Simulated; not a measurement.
## What a change does: geometry relaxation on EuZr7O16

System: EuZr7O16 (defect cell, 24 atoms in the cell, total charge −1).
Method of the first run: DFT PBE+U, scalar-relativistic, plane waves, PAW, Ueff = 6 eV on Eu f, spin-polarised.

The structure derives from a Materials Project entry. Text and figures count atoms from 1; the logs count them from 0 in places.

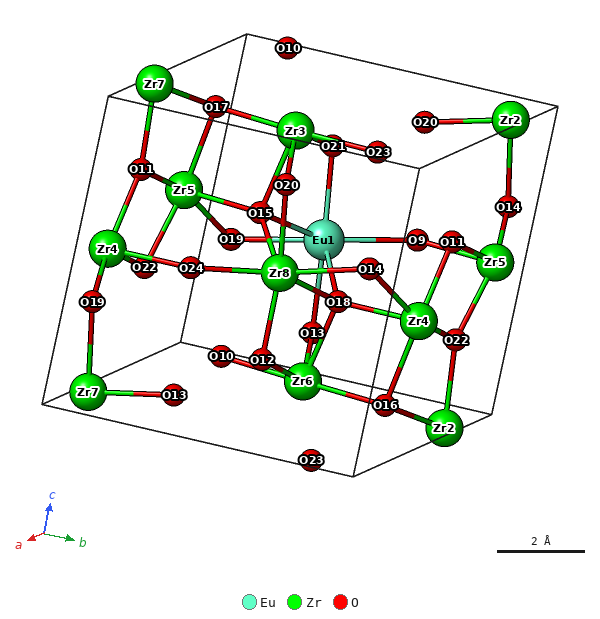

Figure 1. The structure as given in the input (ball-and-stick view of the cell of the calculation, seen slightly off an axis; atoms are numbered from 1 in the order of the input). An atom can appear more than once, as a periodic image.

## Input file, the first run
```yaml
crystal:
  lattice:
    - [-4.2974406772, 0.0, -5.2917551017]
    - [5.189566393, 5.2420800908, -0.0119864089]
    - [5.189566393, -5.2420800908, -0.0119864089]
  atoms:
    - { symbol: Eu, position: [0.209314177, 0.4520014327, 0.4808241136], spin: 6.0 }
    - { symbol: Zr, position: [0.2120554992, 0.9456127552, 0.9863784786] }
    - { symbol: Zr, position: [0.7121570369, 0.4858072158, 0.9443089853] }
    - { symbol: Zr, position: [0.7088786768, 0.9870087776, 0.4434651982] }
    - { symbol: Zr, position: [0.2897827468, 0.0217387257, 0.55721636] }
    - { symbol: Zr, position: [0.294449969, 0.5133953876, 0.0528797208] }
    - { symbol: Zr, position: [0.7879169183, 0.0520905279, 0.0103029939] }
    - { symbol: Zr, position: [0.7913368378, 0.5613376646, 0.5168590844] }
    - { symbol: O, position: [0.1412245192, 0.7117629096, 0.5267750152] }
    - { symbol: O, position: [0.1582193115, 0.1943209852, 0.0319483453] }
    - { symbol: O, position: [0.6464080335, 0.0125630849, 0.6938845037] }
    - { symbol: O, position: [0.6590473832, 0.5134791761, 0.1975779809] }
    - { symbol: O, position: [0.9723472569, 0.3864849606, 0.1157254545] }
    - { symbol: O, position: [0.9802592797, 0.9055032983, 0.6489102304] }
    - { symbol: O, position: [0.5340303438, 0.3627947103, 0.6136090605] }
    - { symbol: O, position: [0.5185402043, 0.8657172609, 0.1030523902] }
    - { symbol: O, position: [0.4792226662, 0.13579994, 0.893003564] }
    - { symbol: O, position: [0.4979752021, 0.645532662, 0.3838519551] }
    - { symbol: O, position: [0.0063691994, 0.0889966103, 0.355949041] }
    - { symbol: O, position: [0.0276737601, 0.6128628469, 0.8631923295] }
    - { symbol: O, position: [0.3561694342, 0.4725988155, 0.8200769787] }
    - { symbol: O, position: [0.3417149401, 0.9709536187, 0.3046135357] }
    - { symbol: O, position: [0.846736837, 0.8023033618, 0.9761427846] }
    - { symbol: O, position: [0.8281697669, 0.299333272, 0.4794518959] }
  host:
    lattice:
      - [5.189566393, 0.0, -0.0119864089]
      - [0.0, 5.2420800908, 0.0]
      - [-0.8921257157, 0.0, 5.3037415106]
    atoms:
      - { symbol: Zr, position: [0.7242321914, 0.9562064282, 0.7899661612] }
      - { symbol: Zr, position: [0.7242321914, 0.5437935718, 0.2899661612] }
      - { symbol: Zr, position: [0.2757678086, 0.4562064282, 0.7100338388] }
      - { symbol: Zr, position: [0.2757678086, 0.0437935718, 0.2100338388] }
      - { symbol: O, position: [0.0649840473, 0.1736495616, 0.8500018186] }
      - { symbol: O, position: [0.0649840473, 0.3263504384, 0.3500018186] }
      - { symbol: O, position: [0.5490158777, 0.2567540144, 0.0244693241] }
      - { symbol: O, position: [0.4509841223, 0.7567540144, 0.4755306759] }
      - { symbol: O, position: [0.5490158777, 0.2432459856, 0.5244693241] }
      - { symbol: O, position: [0.4509841223, 0.7432459856, 0.9755306759] }
      - { symbol: O, position: [0.9350159527, 0.6736495616, 0.6499981814] }
      - { symbol: O, position: [0.9350159527, 0.8263504384, 0.1499981814] }
total_charge: -1
basis:
  ecutwfc: 420
  xc_grid: 2
kpoints:
  mp_grid: { grid: [2, 2, 2], shift: [0.5, 0.5, 0.5] }
hamiltonian:
  xc: pbe
  hubbard: { sites: [{ species: Eu, l: f, u_eff: 6.0 }] }
scf:
  occupations: { method: gaussian, width: 0.02 }
  lower_state_search: "off"
output:
  forces: true
  stress: false
  eigenvalues: true
  populations: true
  hubbard: { sites: [{ species: Eu, l: f }] }
  charged_corrections:
    defect_position: [0.21003384, 0.44523623, 0.4890298]
    epsilon: [[24.6542, 0.0, 1.482], [0.0, 22.8671, 0.0], [1.482, 0.0, 18.4936]]
  write_density: true
  write_potential: true
  elf: true
  volumetric_format: npy
magnetization:
  spin_polarized: true
relax:
  adjacent_minimum: "off"
  f_tol: 0.03
  max_steps: 40
checkpoint:
  read: start.run
  write: ck
  compress: false
  write_wavefunctions: false
  write_every: 100000
```

Launched with:
```bash
dft run input.yaml --threads 8 --pin off --max-ram 16384MiB --backend cpu --events-out ev --progress --plain --runs-dir out
```

Hardware: 8 threads of Arm Neoverse V2, 24 GiB of memory available, shared host.

## Output, shortened to warnings, some set-up lines, iterations and results (the first run)
```
Basis set: ecut = 420 eV, 5661 PW (Γ), exchange–correlation on 96×100×100 points (8 copies of the dense FFT grid, shifted against one another)
Symmetry: 1 space group operations
k-points: 4 of 8 (time reversal used)
Initial density: read from a saved state, or passed on in memory by an earlier SCF of this step, an earlier step, the calling program or the single point that the run made first
[...]
SCF iter   1: F=—  HF=-47159.426638 eV  |F-HF|=—  |Δ(HF+E_count)|=         —  Δρ=2.98e-3 (↑2.98e-3 ↓2.95e-3)  dr2=6.13e-2  dr2_m=6.30e-5  M=6.000 μB ∫|m|=6.171 μB  β_m=0.30  …
SCF iter   2: F=—  HF=-47159.414223 eV  |F-HF|=—  |Δ(HF+E_count)|=   1.24e-2  Δρ=1.76e-3 (↑1.76e-3 ↓1.75e-3)  dr2=1.67e-2  dr2_m=2.27e-5  M=6.000 μB ∫|m|=6.169 μB  β_m=0.44  …
SCF iter   3: F=—  HF=-47159.410064 eV  |F-HF|=—  |Δ(HF+E_count)|=   4.16e-3  Δρ=6.52e-4 (↑6.52e-4 ↓6.52e-4)  dr2=2.49e-3  dr2_m=5.02e-6  M=6.000 μB ∫|m|=6.168 μB  β_m=0.57  …
SCF iter   4: F=—  HF=-47159.409833 eV  |F-HF|=—  |Δ(HF+E_count)|=   2.31e-4  Δρ=1.26e-4 (↑1.26e-4 ↓1.25e-4)  dr2=1.42e-4  dr2_m=4.17e-7  M=6.000 μB ∫|m|=6.167 μB  β_m=0.73  …
SCF iter   5: F=—  HF=-47159.409919 eV  |F-HF|=—  |Δ(HF+E_count)|=   8.64e-5  Δρ=8.21e-5 (↑8.21e-5 ↓8.00e-5)  dr2=6.64e-5  dr2_m=2.23e-7  M=6.000 μB ∫|m|=6.167 μB  β_m=0.69  …
[... 53 lines ...]
SCF iter   6: F=—  HF=-47159.472764 eV  |F-HF|=—  |Δ(HF+E_count)|=   1.20e-5  Δρ=5.73e-6 (↑5.73e-6 ↓5.16e-6)  dr2=2.61e-7  dr2_m=4.83e-9  M=6.000 μB ∫|m|=6.164 μB  β_m=0.59  …
SCF iter   7: F=—  HF=-47159.472770 eV  |F-HF|=—  |Δ(HF+E_count)|=   5.97e-6  Δρ=2.99e-6 (↑2.99e-6 ↓2.35e-6)  dr2=6.04e-8  dr2_m=3.00e-9  M=6.000 μB ∫|m|=6.164 μB  β_m=0.87  …
SCF iter   8: F=-47159.472772 eV  HF=-47159.472771 eV  |F-HF|=6.27e-8  |Δ(HF+E_count)|=   1.44e-6  Δρ=2.27e-6 (↑2.27e-6 ↓1.45e-6)  dr2=2.15e-8  dr2_m=2.45e-9  M=6.000 μB …
SCF 5 converged in 8 iterations: F = -47159.472772 eV  dr2 = 2.15e-8
relax step   5: F+E_penalty+E_count = -47159.47277150 eV  Δ(F+E_penalty+E_count) = -3.901e-5 eV  max|allowed force component| = 2.637e-2 eV/Å  Δτ_max = 0.0000 Å  (8 SCF …
SCF converged after 8 iterations
Magnetization: 6.0000 μB (102.0000 up, 96.0000 down)
Absolute magnetization: 6.1645 μB (∫|ρ↑−ρ↓|, with the PAW one-centre terms)
Spin contamination: 0.0146 ħ² per cell (⟨S²⟩ above its minimum at these occupations)
Per-site moments (μB) at R_I (Å): [(5.813934248514923, 0.9129297013217679), (4.2456995261463224e-5, 0.8538570088842589), (-7.82491094766013e-5, 0.8477282675582208), (0.00010500434024323781, 0.8356525771848108), (0.00016351483578587716, 0.8254750078573245), (-0.0001144202651979648, …
Free energy (F): -47159.472772 eV
Harris-Foulkes:  -47159.472771 eV  (|F-HF|=6.27e-8)
Internal energy: -47159.472772 eV  (E = F + TS)
E sigma→0 (E₀):  -47159.472772 eV
Fermi energy:    11.558950 eV
--- Per-component energies (eV) ---
  E_band       = -629.226684
  E_kinetic    = 5562.619222
  E_local      = -11329.322305  (includes V_loc(G=0)·N_el)
  E_nonlocal   = 1723.828703
  E_hartree    = 3921.905884
  E_xc         = -2531.405487
  E_vxc        = -3100.285277  (∫ρ·V_xc dr)
  E_hubbard    = 0.490415  (on-site DFT+U / exact-exchange correction)
  E_vhub       = -17.356958  (the Hubbard potential's part of the band-sum identity)
  E_paw        = -29563.906948  (= ΣΔE_a)
  E_vpaw       = -1312.560171  (= ΣTr[D̂ρ^β])
  E_aug_tail   = 0.039845  (compensation charges beyond the density's cutoff)
  E_ewald      = -14943.722101
  E_smearing   = -0.000000  (= −TS)
  E_closure    = 0.000000  (closes the sum)
  E_deformation_potential = -20.176689  (in the stress; not in F)
  Σ components = -47159.472772   (vs F -47159.472772, Δ=0.00e0)
--- Forces (eV/Å), atoms counted from 1 ---
  atom   1  Eu    -0.02636927     0.01068172     0.02052320
  atom   2  Zr     0.01919538    -0.00157986    -0.00926184
  atom   3  Zr    -0.01067920    -0.00461784    -0.01906449
  atom   4  Zr     0.00869450    -0.01240500    -0.00621847
[...]
```

For the second run the input was changed thus:
```diff
-    - { symbol: Eu, position: [0.209314177, 0.4520014327, 0.4808241136], spin: 6.0 }
+    - { symbol: Eu, position: [0.209314177, 0.4520014327, 0.4808241136], spin: 7.0 }
-total_charge: -1
+total_charge: -2
-checkpoint:
-  read: start.run
-  write: ck
-  compress: false
-  write_wavefunctions: false
-  write_every: 100000
```

Predict how the results change.

The total energies belong to different systems, so their difference says nothing on which is more stable or more accurate. The gap on the mesh goes from 2.27 to 1.64 eV. The net moment of the cell goes from 6.00 to 7.00 μB. A charged cell is computed with a uniform neutralising background, so its energy and pressure depend on the cell and aren't those of a real crystal.

## Output, shortened to warnings, some set-up lines, iterations and results (the second run)
```
Basis set: ecut = 420 eV, 5661 PW (Γ), exchange–correlation on 96×100×100 points (8 copies of the dense FFT grid, shifted against one another)
Symmetry: 1 space group operations
k-points: 4 of 8 (time reversal used)
Initial density: superposition of atomic densities (chi_scale 0.1, normalization cell, long waves kept (reshape's long-wave potential 0.18 eV rms))
[...]
SCF iter   1: F=—  HF=-47147.777535 eV  |F-HF|=—  |Δ(HF+E_count)|=         —  Δρ=2.35e-1 (↑2.35e-1 ↓1.01e-1)  dr2=4.28e2  dr2_m=1.63e1  M=1.413 μB ∫|m|=1.839 μB  β_m=0.30  …
SCF iter   2: F=—  HF=-47209.599407 eV  |F-HF|=—  |Δ(HF+E_count)|=    6.18e1  Δρ=3.44e-1 (↑2.10e-1 ↓3.44e-1)  dr2=8.73e2  dr2_m=1.46e1  M=0.455 μB ∫|m|=0.589 μB  β_m=0.30  …
SCF iter   3: F=—  HF=-47141.304335 eV  |F-HF|=—  |Δ(HF+E_count)|=    6.83e1  Δρ=1.74e-1 (↑1.74e-1 ↓1.31e-1)  dr2=1.07e1  dr2_m=6.02e1  M=7.000 μB ∫|m|=7.108 μB  β_m=1.00  …
SCF iter   4: F=—  HF=-47133.684464 eV  |F-HF|=—  |Δ(HF+E_count)|=    7.62e0  Δρ=4.20e-2 (↑4.20e-2 ↓1.67e-2)  dr2=4.46e0  dr2_m=1.52e0  M=7.000 μB ∫|m|=7.151 μB  β_m=1.00  …
SCF iter   5: F=—  HF=-47137.880413 eV  |F-HF|=—  |Δ(HF+E_count)|=    4.20e0  Δρ=1.91e-2 (↑1.91e-2 ↓1.11e-2)  dr2=1.82e0  dr2_m=1.43e-1  M=7.000 μB ∫|m|=7.141 μB  β_m=0.30  …
[... 51 lines ...]
SCF iter   1: F=—  HF=-47146.687789 eV  |F-HF|=—  |Δ(HF+E_count)|=         —  Δρ=7.70e-6 (↑7.70e-6 ↓4.97e-6)  dr2=3.83e-7  dr2_m=3.17e-8  M=7.000 μB ∫|m|=7.136 μB  β_m=0.30  …
SCF iter   2: F=—  HF=-47146.687789 eV  |F-HF|=—  |Δ(HF+E_count)|=   6.23e-9  Δρ=3.90e-6 (↑3.90e-6 ↓3.70e-6)  dr2=1.79e-7  dr2_m=6.29e-9  M=7.000 μB ∫|m|=7.136 μB  β_m=0.40  …
SCF iter   3: F=-47146.687789 eV  HF=-47146.687789 eV  |F-HF|=2.37e-8  |Δ(HF+E_count)|=   4.01e-8  Δρ=2.42e-6 (↑2.42e-6 ↓2.32e-6)  dr2=7.88e-8  dr2_m=1.68e-9  M=7.000 μB …
SCF 7 converged in 3 iterations: F = -47146.687789 eV  dr2 = 7.88e-8
relax step   7: F+E_penalty+E_count = -47146.68778867 eV  Δ(F+E_penalty+E_count) = -1.531e-7 eV  max|allowed force component| = 1.900e-2 eV/Å  Δτ_max = 0.0000 Å  (3 SCF …
SCF converged after 3 iterations
Magnetization: 7.0000 μB (103.0000 up, 96.0000 down)
Absolute magnetization: 7.1363 μB (∫|ρ↑−ρ↓|, with the PAW one-centre terms)
Spin contamination: 0.0072 ħ² per cell (⟨S²⟩ above its minimum at these occupations)
Per-site moments (μB) at R_I (Å): [(6.579665979785516, 0.945961412877096), (0.0010804340616871473, 0.851362976846407), (0.0027739062211072367, 0.8440639418524309), (0.003616088130875174, 0.8321285822135251), (0.005001694840618443, 0.817042442879097), (0.004793399188119449, 0.8033978479359136), …
Free energy (F): -47146.687789 eV
Harris-Foulkes:  -47146.687789 eV  (|F-HF|=2.37e-8)
Internal energy: -47146.687789 eV  (E = F + TS)
E sigma→0 (E₀):  -47146.687789 eV
Fermi energy:    13.434853 eV
--- Per-component energies (eV) ---
  E_band       = -569.367107
  E_kinetic    = 5567.734942
  E_local      = -11350.538294  (includes V_loc(G=0)·N_el)
  E_nonlocal   = 1779.611875
  E_hartree    = 3954.390128
  E_xc         = -2532.382642
  E_vxc        = -3102.125738  (∫ρ·V_xc dr)
  E_hubbard    = 0.328744  (on-site DFT+U / exact-exchange correction)
  E_vhub       = -20.224515  (the Hubbard potential's part of the band-sum identity)
  E_paw        = -29593.753588  (= ΣΔE_a)
  E_vpaw       = -1352.645995  (= ΣTr[D̂ρ^β])
  E_aug_tail   = 0.039918  (compensation charges beyond the density's cutoff)
  E_ewald      = -14972.118872
  E_smearing   = -0.000000  (= −TS)
  E_closure    = -0.000000  (closes the sum)
  E_deformation_potential = -40.353378  (in the stress; not in F)
  Σ components = -47146.687789   (vs F -47146.687789, Δ=0.00e0)
--- Forces (eV/Å), atoms counted from 1 ---
  atom   1  Eu     0.00108362     0.00884331     0.01514223
  atom   2  Zr    -0.00243095     0.00325252     0.00665390
  atom   3  Zr    -0.00030888    -0.00023686    -0.00230213
  atom   4  Zr    -0.01204068    -0.01800394     0.00215760
[...]
```

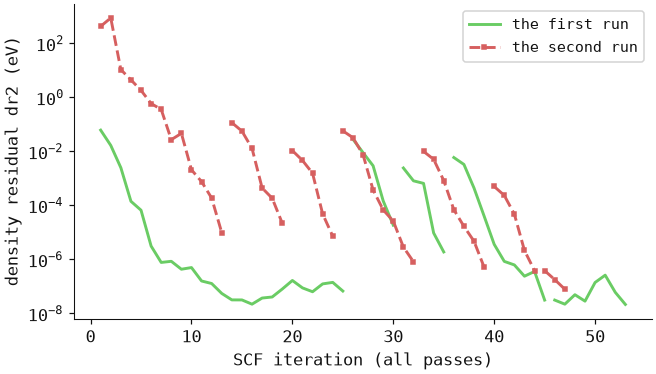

Figure 2. Convergence of the two runs: density residual dr2 against the SCF iteration. A break in a curve parts two SCF passes. The first run takes 53 iterations in all, and the second run takes 47.

## The two runs side by side

| quantity | the first run | the second run |
| --- | --- | --- |
| outcome | converged | converged |
| free energy per atom (eV) | −1964.9780 | −1964.4453 |
| gap on the mesh (eV) | 2.27 | 1.64 |
| net moment of the cell (μB) | 6.00 | 7.00 |
| absolute moment of the cell (μB) | 6.16 | 7.14 |
| largest force (eV/Å) | 0.035 | 0.022 |
| irreducible k-points | 4 | 4 |
| wall time (shared host) | 70 s | 52 s |

For both runs: The electronic state found may not be the lowest one. The cell is charged and computed with a neutralising background, so its energy and pressure depend on the cell and aren't those of a real crystal. DFT+U on an f shell has many self-consistent states, and spin–orbit coupling is left out here.
